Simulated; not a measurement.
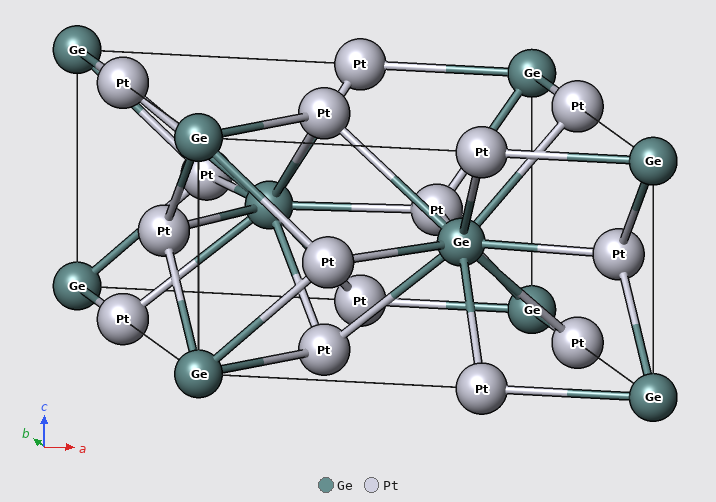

Structure drawing (ball-and-stick), viewed slightly off an axis. Thin lines show the conventional unit cell, with boundary atoms drawn in all their periodic places.

Lattice: a = 6.761 Å, b = 6.761 Å, c = 3.459 Å, α = 90.00°, β = 90.00°, γ = 120.00°.

Bonding distances used: Ge–Pt up to 3.14 Å (cut-off distances).

The composition is GePt2.

Q: Name the space group.

A: P-62m (No. 189), with Ge on 2d, Ge on 1a, Pt on 3f and Pt on 3g.

Q: What is the coordination of Ge?

A: Nine Pt at about 2.4 to 2.7 Å. Some metal-metal contacts may not be counted.

Q: In how many dimensions do the bonds extend?

A: The bonds build a three-dimensional framework.

Starting structure: a structure listed in the Materials Project. Earlier steps of the study, as a rule a relaxation of our own, may have changed the cell and positions, so they can lie some per cent off the listed ones. A calculation with the program used it as input.

Cost: a run of the PBEsol single point behind this (9 atoms in its input) needed 30 s on 2 threads of Intel Xeon at 2.7 GHz, with a peak memory of 0.73 GiB. The host was shared with other jobs. The program was a development build.
